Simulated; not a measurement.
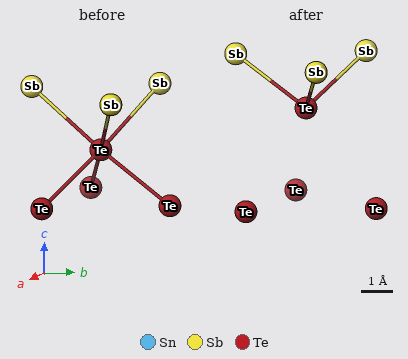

The structure of a crystal of SnSb2Te4 (built on the measured structure type) before (left) and after (right) a relaxation, at one scale.

The picture is a ball-and-stick view of the atoms within 4.2 Å of the atom that moves most (axes of the conventional cell (3 times the calculation's cell)), seen slightly off an axis. Lengths and directions refer to the drawn axes.

Computed with DFT, PBE, plane waves, PAW. Settings: plane-wave cutoff 420 eV; k-point mesh 6 × 6 × 6; occupations fermi dirac; smearing width 0.02 eV; no spin polarisation; cell and atoms relaxed; force threshold 0.005 eV/Å.

### Summarise the run.

Over 8 accepted moves (9 points after the start) the energy falls by 0.983 eV per cell of the calculation. Largest force component: 2.3 eV/Å at the start, 0.0031 eV/Å at the end. Pressure: 0.50 GPa at the start and 0.00 GPa at the end. The SCF was repeated once at an unchanged geometry on a basis and grid sized afresh for the cell, which shifted the energy by 2.4 meV per cell of the calculation at most. The largest moves relative to the cell, 0.73 Å, are those of Te atoms. By element the largest moves are Te 0.73 Å, Sb 0.35 Å. Sn stays in place. Cell: a = b 4.310 → 4.383 Å (+1.7 %), c 41.700 → 43.031 Å (+3.2 %). Volume +6.7 %. Some distances before and after: Te–Te 3.027 → 4.106 Å, Sb–Te 3.176 → 3.027 Å. Bonds break: Te–Te (3.03 → 4.11 Å). Bond angles that change, for instance: Sb–Te–Sb 85.5° → 92.8°. The space group stays R-3m (No. 166). Cost: 95 s on 2 threads of AMD EPYC 7R13 Processor (Zen 3), with other jobs on the host, peak memory 0.93 GiB.
